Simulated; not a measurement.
# Run report: ZnPd (charge +0.1), single-point calculation

System: ZnPd (2 atoms in the cell, total charge +0.1).
Method: DFT PBE, scalar-relativistic, plane waves, PAW, spin-polarised.

The structure derives from a Materials Project entry. It belongs to a series of runs on one base structure; here: input drawn at random.

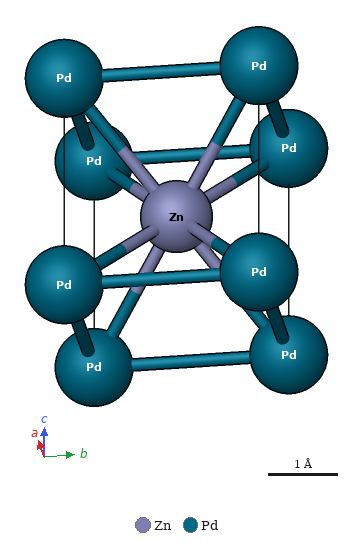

**Figure 1.** The structure as given in the input (ball-and-stick view of the cell of the calculation, seen at an oblique angle). Near neighbours in the crystal (not all of them lie inside the picture): Zn has 8 Pd at 2.64 Å and 4 Zn at 2.89 Å; Pd has 4 Pd at 2.89 Å and 8 Zn at 2.64 Å.

## The input
```yaml
crystal:
  lattice:
    - [2.8910708883, 0.0, 0.0]
    - [0.0, 2.8910708883, 0.0]
    - [0.0, 0.0, 3.34912441]
  atoms:
    - { symbol: Zn, position: [0.5, 0.5, 0.5] }
    - { symbol: Pd, position: [0.0, 0.0, 0.0], spin: 4.0 }
total_charge: 0.1
basis:
  ecutwfc: 420
kpoints:
  mp_grid: { grid: [6, 6, 4] }
hamiltonian:
  xc: pbe
scf:
  occupations: { method: gaussian, width: 0.14 }
  lower_state_search: "off"
output:
  forces: true
  stress: true
  eigenvalues: true
  populations: true
magnetization:
  spin_polarized: true
  magnetic_field: 100
```

Run on 1 thread of an x86-64 CPU, shared host.

Run as:
```bash
dft run input.yaml --threads 1 --pin off --max-ram 1331MiB --backend cpu --events-out ev --progress --plain --runs-dir out
```

## What the program printed
```
Engine: dft, x86_64-unknown-linux-gnu
Pseudopotentials: kind: paw
Pseudopotential: Zn, paw, valence charge 12, recommended cutoff 420 eV (normal), Zn.paw
Pseudopotential: Pd, paw, valence charge 18, recommended cutoff 420 eV (normal), Pd.paw
Functional definition: PBE
  parameter kappa = 0.804
  parameter beta = 0.06672455060314922
  exchange = pbe_x(kappa = kappa, mu = beta*pi^2/3)
  correlation = pbe_c(beta = beta)
Crystal: 2 atoms, lattice volume = 27.993 Å³
Basis set: ecut = 420 eV, 543 PW (Γ), exchange–correlation on 40×40×48 points (8 copies of the dense FFT grid, shifted against one another)
Bands: 21, of which v1, the nominal top of the filled ones, is band 15 counted from 1 (14 counted from 0)
Symmetry: 16 space group operations
Space group: P4/mmm (ITA 123), of the structure as read, at distance tolerance 3.0e-5 Å
Magnetic group: BNS 123.339 (UNI 999), of the structure as read, at distance tolerance 3.0e-5 Å
k-points: 30 of 144
Non-local potential: Zn, projectors of the file, l = 0: 2, l = 1: 2, l = 2: 3, l = 3: 1
Non-local potential: Pd, projectors of the file, l = 0: 2, l = 1: 2, l = 2: 2, l = 3: 1
PAW form: soft (Blöchl's): semilocal exchange-correlation on the pseudo side does not see the compensation charge
PAW one-centre angular grid: Zn, 590 points (default); XC on 64 Gauss nodes
PAW one-centre angular grid: Pd, 590 points (default); XC on 64 Gauss nodes
Initial density: superposition of atomic densities (chi_scale 0.1, normalization cell)
Starting moments: Σ|m| = 4 μB on 1 of 2 sites
Magnetic field: 100 T along the axis of the moments, on the spin alone (5.7884 meV per μB along it)
Initial wavefunctions: pseudopotential atomic-orbital guess
Functional: x = pbe(κ = 0.804, μ = 0.2195149727645171), c = pbe(β = 0.06672455060314922)
SCF iter   1: F=—  HF=-10293.706328 eV  |F-HF|=—  |Δ(HF+E_count)|=         —  Δρ=2.26e-1 (↑2.26e-1 ↓1.11e-1)  dr2=6.64e0  dr2_m=6.94e0  M=0.673 μB ∫|m|=1.020 μB  β_m=0.30  ethr=3.10e-3  ⟨swp⟩=5.0  Hψ=5777  notcnv=0
preconditioner: auto → none  [metal: Δε(μ)=0.042 eV  Ē_g=14.018 eV  σ=0.140 eV  W_gap=0.17  n_scr=6 (ndim 8)  ℏωp=32.8 eV  f_vac=0.000  D(μ)=0.91/eV (n_scr^D=6)  sad-step TF]
SCF iter   2: F=—  HF=-10293.571977 eV  |F-HF|=—  |Δ(HF+E_count)|=   1.34e-1  Δρ=1.53e-1 (↑1.53e-1 ↓1.10e-1)  dr2=1.25e0  dr2_m=4.31e0  M=0.411 μB ∫|m|=0.719 μB  β_m=0.30  ethr=3.10e-3  ⟨swp⟩=2.2  Hψ=2366  notcnv=0  defer=87
SCF iter   3: F=—  HF=-10293.895285 eV  |F-HF|=—  |Δ(HF+E_count)|=   3.23e-1  Δρ=1.04e-1 (↑1.03e-1 ↓1.04e-1)  dr2=6.78e-2  dr2_m=2.71e0  M=0.212 μB ∫|m|=0.477 μB  β_m=0.30  ethr=3.10e-3  ⟨swp⟩=2.2  Hψ=2042  notcnv=0  defer=91
SCF iter   4: F=—  HF=-10294.237088 eV  |F-HF|=—  |Δ(HF+E_count)|=   3.42e-1  Δρ=7.99e-2 (↑7.54e-2 ↓7.99e-2)  dr2=1.01e-2  dr2_m=1.54e0  M=0.151 μB ∫|m|=0.352 μB  β_m=0.30  ethr=2.27e-4  ⟨swp⟩=1.8  Hψ=1812  notcnv=0  defer=91
SCF iter   5: F=—  HF=-10294.435443 eV  |F-HF|=—  |Δ(HF+E_count)|=   1.98e-1  Δρ=5.86e-2 (↑5.78e-2 ↓5.86e-2)  dr2=9.28e-4  dr2_m=8.69e-1  M=0.113 μB ∫|m|=0.265 μB  β_m=0.30  ethr=3.38e-5  ⟨swp⟩=2.1  Hψ=2059  notcnv=0  defer=90
SCF iter   6: F=—  HF=-10294.544459 eV  |F-HF|=—  |Δ(HF+E_count)|=   1.09e-1  Δρ=4.34e-2 (↑4.34e-2 ↓4.32e-2)  dr2=7.76e-5  dr2_m=4.81e-1  M=0.093 μB ∫|m|=0.206 μB  β_m=0.30  ethr=3.10e-6  ⟨swp⟩=2.1  Hψ=2133  notcnv=0  defer=90
SCF iter   7: F=—  HF=-10294.604335 eV  |F-HF|=—  |Δ(HF+E_count)|=   5.99e-2  Δρ=3.23e-2 (↑3.22e-2 ↓3.23e-2)  dr2=4.49e-5  dr2_m=2.67e-1  M=0.076 μB ∫|m|=0.161 μB  β_m=0.30  ethr=2.60e-7  ⟨swp⟩=2.6  Hψ=2263  notcnv=0  defer=90
Mixer restart at iter 7: flushing history
spin-set hold released at iteration 7 (site moments contracting): the magnetisation degrees of freedom join the quasi-Newton model from the next iteration; the mixer history was flushed
SCF iter   8: F=—  HF=-10294.637523 eV  |F-HF|=—  |Δ(HF+E_count)|=   3.32e-2  Δρ=2.43e-2 (↑2.41e-2 ↓2.43e-2)  dr2=5.79e-5  dr2_m=1.50e-1  M=0.061 μB ∫|m|=0.126 μB  β_m=0.65  ethr=1.50e-7  ⟨swp⟩=2.7  Hψ=2207  notcnv=0  defer=90
SCF iter   9: F=—  HF=-10294.680839 eV  |F-HF|=—  |Δ(HF+E_count)|=   4.33e-2  Δρ=1.10e-3 (↑1.10e-3 ↓4.04e-4)  dr2=2.75e-4  dr2_m=1.24e-4  M=0.004 μB ∫|m|=0.011 μB  β_m=0.67  ethr=1.50e-7  ⟨swp⟩=3.1  Hψ=2707  notcnv=0  defer=90
SCF iter  10: F=—  HF=-10294.681103 eV  |F-HF|=—  |Δ(HF+E_count)|=   2.64e-4  Δρ=9.57e-4 (↑7.84e-4 ↓9.57e-4)  dr2=9.60e-4  dr2_m=1.51e-5  M=0.004 μB ∫|m|=0.005 μB  β_m=0.48  ethr=1.50e-7  ⟨swp⟩=2.1  Hψ=2581  notcnv=0  defer=90  recentre
SCF iter  11: F=—  HF=-10294.680899 eV  |F-HF|=—  |Δ(HF+E_count)|=   2.04e-4  Δρ=2.52e-4 (↑2.52e-4 ↓2.40e-4)  dr2=5.57e-6  dr2_m=1.44e-5  M=0.004 μB ∫|m|=0.005 μB  β_m=0.68  ethr=1.50e-7  ⟨swp⟩=2.0  Hψ=2084  notcnv=0  defer=90
SCF iter  12: F=—  HF=-10294.680899 eV  |F-HF|=—  |Δ(HF+E_count)|=   1.10e-7  Δρ=1.22e-4 (↑1.22e-4 ↓7.35e-5)  dr2=5.08e-6  dr2_m=5.41e-7  M=0.005 μB ∫|m|=0.005 μB  β_m=0.56  ethr=1.86e-8  ⟨swp⟩=2.0  Hψ=1967  notcnv=0  defer=90
SCF iter  13: F=—  HF=-10294.680898 eV  |F-HF|=—  |Δ(HF+E_count)|=   1.50e-6  Δρ=3.01e-5 (↑2.11e-5 ↓3.01e-5)  dr2=9.56e-8  dr2_m=1.39e-7  M=0.006 μB ∫|m|=0.006 μB  β_m=0.61  ethr=3.34e-10  ⟨swp⟩=7.7  Hψ=6277  notcnv=0
iter 14 did not close the SCF: its close was put off for a magnetic moment that had not settled (scf_convergence_deferred on its scf_iter line)
SCF iter  14: F=-10294.680898 eV  HF=-10294.680898 eV  |F-HF|=2.98e-8  |Δ(HF+E_count)|=   2.91e-7  Δρ=8.36e-6 (↑8.28e-6 ↓8.36e-6)  dr2=7.83e-11  dr2_m=1.77e-8  M=0.006 μB ∫|m|=0.006 μB  β_m=0.81  ethr=3.20e-10  ⟨swp⟩=4.8  Hψ=4671  notcnv=0
iter 15 did not close the SCF: its close was put off for a magnetic moment that had not settled (scf_convergence_deferred on its scf_iter line)
SCF iter  15: F=-10294.680898 eV  HF=-10294.680898 eV  |F-HF|=2.58e-10  |Δ(HF+E_count)|=   4.20e-8  Δρ=8.50e-7 (↑8.50e-7 ↓7.70e-7)  dr2=1.99e-11  dr2_m=1.64e-10  M=0.006 μB ∫|m|=0.006 μB  β_m=0.90  ethr=1.00e-12  ⟨swp⟩=1.3  Hψ=4229  notcnv=0
iter 16 did not close the SCF: its close was put off for a magnetic moment that had not settled (scf_convergence_deferred on its scf_iter line)
SCF iter  16: F=-10294.680898 eV  HF=-10294.680898 eV  |F-HF|=7.28e-12  |Δ(HF+E_count)|=  3.64e-10  Δρ=1.19e-7 (↑1.02e-7 ↓1.19e-7)  dr2=1.29e-12  dr2_m=2.88e-12  M=0.006 μB ∫|m|=0.006 μB  β_m=0.95  ethr=1.00e-12  ⟨swp⟩=1.0  Hψ=3293  notcnv=0
iter 17 did not close the SCF: its close was put off for a magnetic moment that had not settled (scf_convergence_deferred on its scf_iter line)
SCF iter  17: F=-10294.680898 eV  HF=-10294.680898 eV  |F-HF|=1.82e-12  |Δ(HF+E_count)|=  5.46e-12  Δρ=1.23e-8 (↑1.01e-8 ↓1.23e-8)  dr2=6.32e-15  dr2_m=2.97e-14  M=0.006 μB ∫|m|=0.006 μB  β_m=0.98  ethr=1.00e-12  ⟨swp⟩=1.0  Hψ=2668  notcnv=0
SCF iter  18: F=-10294.680898 eV  HF=-10294.680898 eV  |F-HF|=0.00e0  |Δ(HF+E_count)|=  1.82e-12  Δρ=2.13e-9 (↑2.13e-9 ↓1.57e-9)  dr2=2.85e-15  dr2_m=4.50e-16  M=0.006 μB ∫|m|=0.006 μB  ethr=1.00e-12  ⟨swp⟩=1.0  Hψ=2668  notcnv=0
SCF 1 converged in 18 iterations: F = -10294.680898 eV  dr2 = 2.85e-15
  greatest PAW one-centre occupation: 0.999 electrons in one spin orbital (limit 2), on the Pd atom at site 1 (counted from 0), in its partial waves of l = 0
```

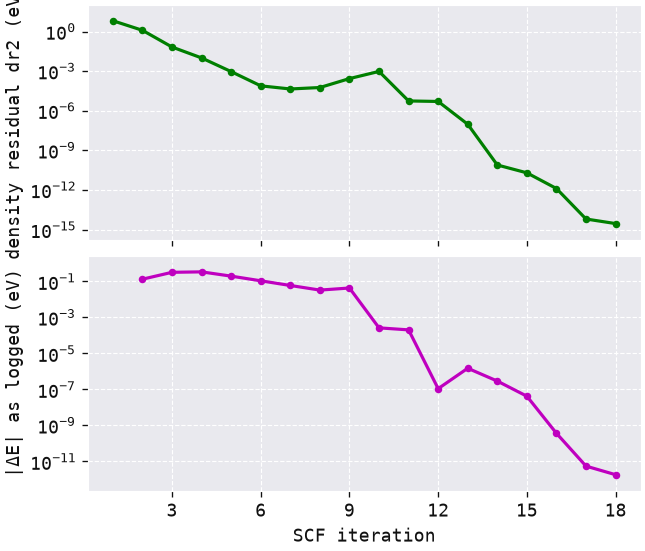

**Figure 2.** Convergence of the self-consistent field: density residual dr2 and size of the energy change against the SCF iteration. The residual falls unevenly and jumps up by a factor of two or more 2 times on the way down.

```
SCF converged after 18 iterations
Magnetization: 0.0059 μB (14.9529 up, 14.9471 down)
Absolute magnetization: 0.0059 μB (∫|ρ↑−ρ↓|, with the PAW one-centre terms)
Spin contamination: 0.0000 ħ² per cell (⟨S²⟩ above its minimum at these occupations)
Per-site moments (μB) at R_I (Å): [(0.0010735362224980674, 1.090070100719842), (0.002708797022101843, 1.090070100719842)]
Free energy (F): -10294.680898 eV
Harris-Foulkes:  -10294.680898 eV  (|F-HF|=0.00e0)
Internal energy: -10294.672849 eV  (E = F + TS)
E sigma→0 (E₀):  -10294.676874 eV
Entropy (-TS):   -0.008049 eV (-4.024 meV/atom)
Fermi energy:    16.477533 eV
--- Per-component energies (eV) ---
  E_band       = -82.084021
  E_kinetic    = 645.124544
  E_local      = -3267.478600  (includes V_loc(G=0)·N_el)
  E_nonlocal   = 828.195799
  E_hartree    = 1349.643415
  E_xc         = -306.321508
  E_vxc        = -264.243759  (∫ρ·V_xc dr)
  E_paw        = -5576.066425  (= ΣΔE_a)
  E_vpaw       = -722.968601  (= ΣTr[D̂ρ^β])
  E_aug_tail   = -0.000197  (compensation charges beyond the density's cutoff)
  E_zeeman     = -0.000034  (= −μ_B·B·M)
  E_ewald      = -3967.769843
  E_smearing   = -0.008049  (= −TS)
  E_closure    = 0.000000  (closes the sum)
  E_deformation_potential = 2.114373  (in the stress; not in F)
  Σ components = -10294.680898   (vs F -10294.680898, Δ=0.00e0)
--- Forces (eV/Å), atoms counted from 1 ---
  atom   1  Zn     0.00000000     0.00000000     0.00000000
  atom   2  Pd    -0.00000000     0.00000000     0.00000000
  max |Σ_I F_I| component: 2.35e-29 eV/Å
--- Stress (GPa, compression-positive) ---
        4.273321       0.000000       0.000000
        0.000000       4.273321       0.000000
        0.000000       0.000000       3.854198
  P = ⅓ Tr σ = 4.1336 GPa (41.336 kbar)
--- Band table (eV; the first three rows and the last of 60) ---
  k-point 0 ↑: bands = ["-67.9289", "-33.6617", "-33.6026", "-33.6026", "7.3690", "9.1477", "9.1526", "9.8454", "9.8454", "10.0184", "12.6384", "13.0411", "14.8389", "14.8389", "15.1445", "20.5988", "25.0414", "25.0414", "27.2581", "31.1063", "32.0528"]
  k-point 1 ↑: bands = ["-67.9284", "-33.6742", "-33.6019", "-33.6019", "8.2564", "9.2735", "9.3894", "9.8758", "9.8758", "10.0472", "12.5100", "12.8341", "14.4116", "14.4116", "15.1049", "17.3412", "26.6487", "26.6487", "30.1326", "31.3043", "32.7205"]
  k-point 2 ↑: bands = ["-67.9278", "-33.6867", "-33.6011", "-33.6011", "9.2587", "9.4113", "9.9107", "9.9107", "10.0764", "10.7675", "11.2630", "12.3690", "14.0273", "14.0273", "15.0647", "15.3456", "29.4110", "29.9526", "29.9526", "31.2050", "31.2050"]
  k-point 29 ↓: bands = ["-67.8959", "-33.7045", "-33.7045", "-33.6470", "9.4217", "9.5697", "9.5697", "10.1656", "10.3134", "11.6388", "11.9612", "11.9612", "15.2010", "15.9225", "19.7992", "22.4558", "22.4558", "22.6261", "23.1606", "23.1606", "24.9133"]
--- Löwdin populations: 2 sites ---
  site symbol       q [e]    m [muB]
     0     Zn     11.4681     0.0009
     1     Pd     17.6285     0.0013
  spilling = 0.026868 (of n_electrons = 29.900000)
```

## File populations.tsv
```
# site	symbol	l	j	q_up	q_dn
# orbitals = lowdin
# n_electrons = 29.900000
# spilling = 0.026868
0	Zn	0_4S	-	0.744021	0.743201
0	Zn	2_3D	-	4.990484	4.990396
1	Pd	0_4S	-	0.999124	0.999124
1	Pd	1_4P	-	2.999193	2.999191
1	Pd	2_4D	-	4.816613	4.815294
```

## Summary

```tsv
quantity	value
outcome	converged
space group (tolerance 0.01 Å)	P4/mmm (123)
electrons treated	29.900
free energy	−10294.6809 eV
Fermi energy	16.478 eV
gap on the k-point mesh	none (metallic)
net moment of the cell	0.01 μB
integrated absolute moment	0.01 μB
pressure	4.13 GPa
largest force (length of the vector)	under 0.001 eV/Å
wall time	8.9 s
peak memory	0.33 GiB
```
